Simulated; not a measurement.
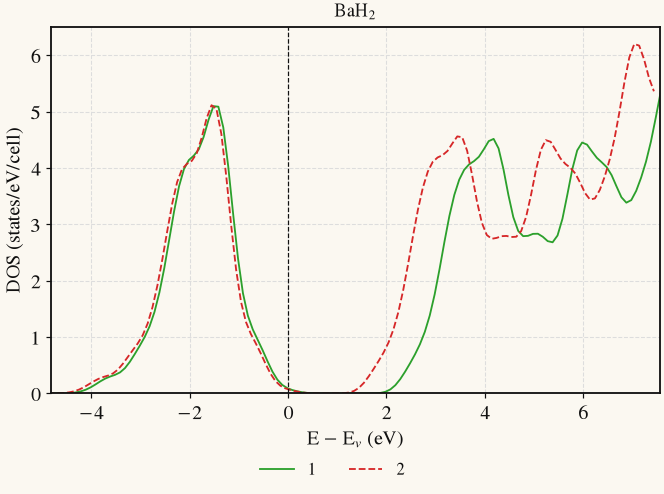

Total densities of states of BaH$_{2}$, space group P6_3/mmc (No. 194), 6 atoms in the cell (a = 4.462 Å, c = 6.055 Å (hexagonal axes)), by two methods on the same cell. The DOS curves are built from the levels of the k mesh with Gaussians 0.55 eV wide, which also blur the band edges; ripples of that width can come from the mesh. Each is counted from its own valence-band top.

### Which curve is which? The methods: PBEsol, r2SCAN.

1 is r2SCAN; 2 is PBEsol. r2SCAN gives a gap of 2.26 eV and PBEsol gives a gap of 1.56 eV.

Settings. r2SCAN: built-in PAW, no spin polarisation, no spin-orbit coupling, 7×7×5 k mesh, 500 eV cutoff, Fermi-Dirac smearing of 0.05 eV. PBEsol: built-in PAW, no spin polarisation, no spin-orbit coupling, 7×7×5 k mesh, 420 eV cutoff, Fermi-Dirac smearing of 0.05 eV.

Gaps are the smallest over all k points computed. The k mesh misses the band edges, so the gap on the mesh is wider than the one along the path. Spin-orbit coupling is left out, which matters for Ba. The PAW data sets were made with another functional. LDA, GGA and most meta-GGA functionals understate gaps. The usual form of BaH2 is orthorhombic (cotunnite).

Wall-clock times with 6 atoms in the input: r2SCAN band structure, 8.6 s on 2 threads of Intel Xeon 6975P-C (Granite Rapids); PBEsol band structure, 21 s on 2 threads of Intel Xeon at 2.5 GHz (Skylake/Cascade Lake). This isn't a like-for-like benchmark. The hosts were shared, so the times are rough. The program was a development build.
